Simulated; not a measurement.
Input

```
crystal:
  lattice:
    - [-3.8453468585, 0.0, 0.0]
    - [0.0, -3.8453468585, 0.0]
    - [0.0, 0.0, 19.2456191869]
  atoms:
    - { symbol: Ti, position: [0.0, 0.0, 0.3920351079] }
    - { symbol: Ti, position: [0.5, 0.5, 0.1680150462] }
    - { symbol: Ti, position: [0.0, 0.0, 0.8400752312] }
    - { symbol: Ti, position: [0.5, 0.5, 0.6160551695] }
    - { symbol: Al, position: [0.5, 0.5, 0.3920351079] }
    - { symbol: Al, position: [1.0, 1.0, 0.1680150462] }
    - { symbol: Al, position: [0.5, 0.5, 0.8400752312] }
    - { symbol: Al, position: [1.0, 1.0, 0.6160551695] }
    - { symbol: Al, position: [0.5, 0.0, 0.2800250771] }
    - { symbol: Al, position: [0.0, 0.5, 0.0560050154] }
    - { symbol: Al, position: [0.5, 0.0, 0.7280652004] }
    - { symbol: Al, position: [0.0, 0.5, 0.5040451387] }
    - { symbol: Al, position: [0.0, 0.5, 0.2800250771] }
    - { symbol: Al, position: [0.5, 0.0, 0.0560050154] }
    - { symbol: Al, position: [0.0, 0.5, 0.7280652004] }
    - { symbol: Al, position: [0.5, 0.0, 0.5040451387] }
basis:
  ecutwfc: 420
kpoints:
  mp_grid: { grid: [12, 12, 3] }
hamiltonian:
  xc: pbe
scf:
  occupations: { method: gaussian, width: 0.15 }
output:
  forces: true
  stress: true
  eigenvalues: true
  write_density: true
  write_potential: true
  elf: true
  volumetric_format: npy
```

Launched as:

```sh
dft run input.yaml --threads 2 --pin off --max-ram 5120MiB --backend cpu --events-out ev --progress --plain --runs-dir out
```

Below, planes, directions and counts refer to the conventional cell (a = 3.85 Å, b = 3.85 Å, c = 19.25 Å, α = 90.00°, β = 90.00°, γ = 90.00°).

Space group P4mm; a cell that goes back to a database of computed crystals (as listed there, or changed since), not necessarily the ambient phase; not relaxed (largest force 0.7 eV/Å); computed without spin polarisation.

The calculation used an electronic-structure code, DFT PBE, scalar-relativistic, plane waves, PAW.

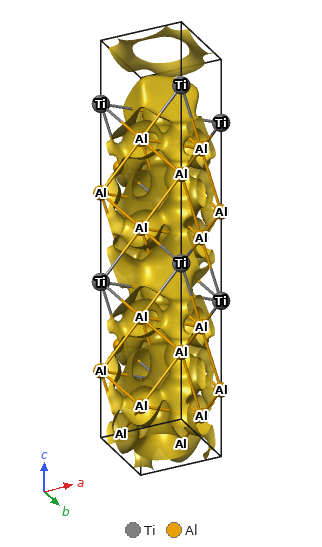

TiAl₃. Isosurface of the electron localisation function at 0.55 (yellow), seen at an oblique angle. Core shells and regions of very low density are left out. Sticks mark near contacts.

In a PAW calculation such maps are meaningful between the atoms, not at the nuclei.

Where are the electrons localised?

Answer. The surface consists of sheets that run through the cell in two directions, counted in one cell of 16 atoms. Any copies at cell faces, edges or corners count once.

Values along some short contacts:
Ti–Al (2.72 Å): the ELF is about 0.35 at the midpoint. Al–Al (2.72 Å): the ELF peaks at about 0.70 between the atoms.

Does the calculation make it a metal, or give it a gap?

Answer. It is metallic or semimetallic at this level of theory: no gap opens.

Time and hardware: the PBE single point behind this (16 atoms in its input) needed 62 s (wall time) on 2 threads of Intel Xeon Platinum 8259CL (Skylake/Cascade Lake), with a peak memory of 1 GiB. The host was shared with other jobs. The program was a development build.
